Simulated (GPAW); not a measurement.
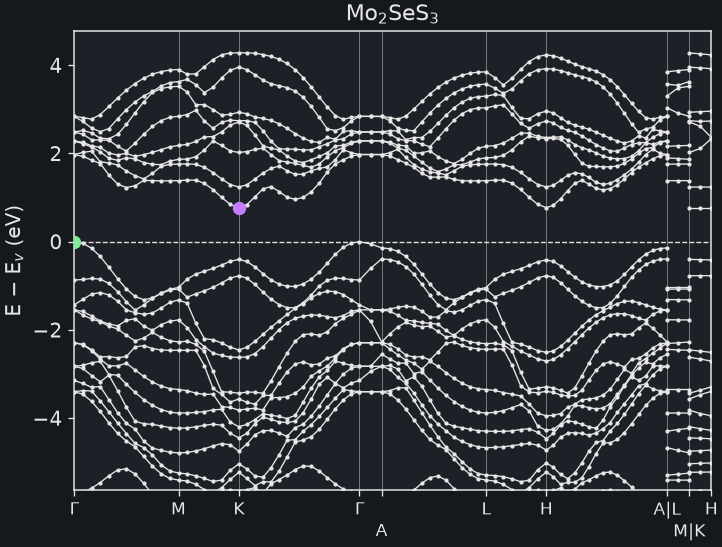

Describe the figure.

Band structure of Mo$_{2}$SeS$_{3}$, space group P3m1, 6 atoms in the cell (a = 3.217 Å, c = 13.092 Å (hexagonal axes)). Level of theory: LDA, the program's PAW data sets (release 1.2.1) made for this functional, no spin polarisation, no spin-orbit coupling, 6×6×2 k mesh, 600 eV cutoff; code GPAW 26.7.0. Energies are counted from the top of the valence band.

The bands leave a gap. The gap along this path is 0.77 eV and indirect, from the valence-band top at Γ to the conduction-band bottom at K; the smallest direct gap is 1.18 eV, at K. The top valence level at Γ is a single band, not degenerate (spin aside). The top valence band spans 1.3 eV and the lowest conduction band 1.2 eV. The direct gaps are 1.18 eV at K, 2.12 eV at A and 1.98 eV at Γ.

Spin-orbit coupling is left out, which matters for Mo and Se. LDA, GGA and most meta-GGA functionals understate gaps. The cell is at −6 GPa in this functional. The cell comes from a database of computed structures, and whether it is the stable form of this composition wasn't checked.

Timing: the LDA band structure behind this (6 atoms in its input) needed 4.9 min of wall time on one thread of Arm Neoverse V1. The host was shared with other jobs, which can slow a run.
